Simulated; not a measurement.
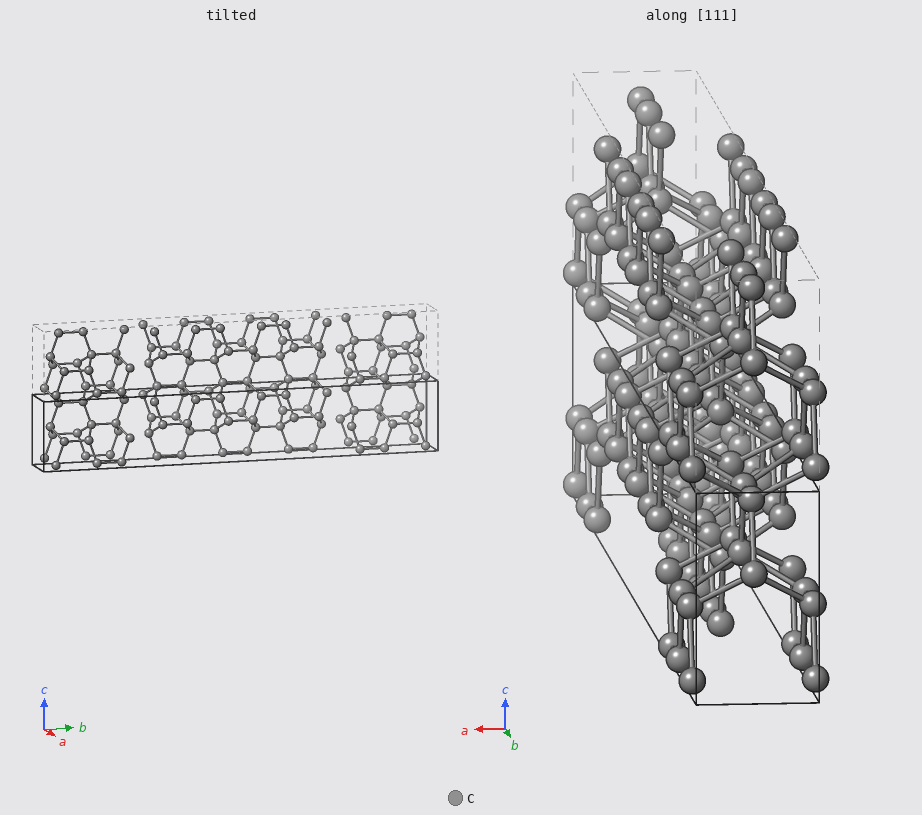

A ball-and-stick rendering, viewed slightly off an axis and along [111]. 1×1×2 cells are drawn; the solid outline is the conventional unit cell.

In words:

- The element is carbon.
- Space group: Fmm2 (No. 42). Lattice: face-centred orthorhombic.
- The cell holds 48 atoms.
- Counting atoms within bonding range gives coordination numbers of C 3 to 4 (mean 3.8).
- The bonds build C layers parallel to (010).

Provenance: an entry, possibly a prediction, of the Crystallography Open Database. The cell was then strained or its atoms displaced on purpose. It was the input of a calculation with the program.

At this level of theory the run's own cell isn't at rest (force components up to 3.2 eV/Å), so its distances can differ from those at equilibrium, the more so the softer the solid.

A run of the PBE single point behind this (12 atoms in its input) took 8 s of wall time on 2 threads of Arm Neoverse V2, with a peak memory of 0.37 GiB. The host was shared with other jobs. The program was a development build.
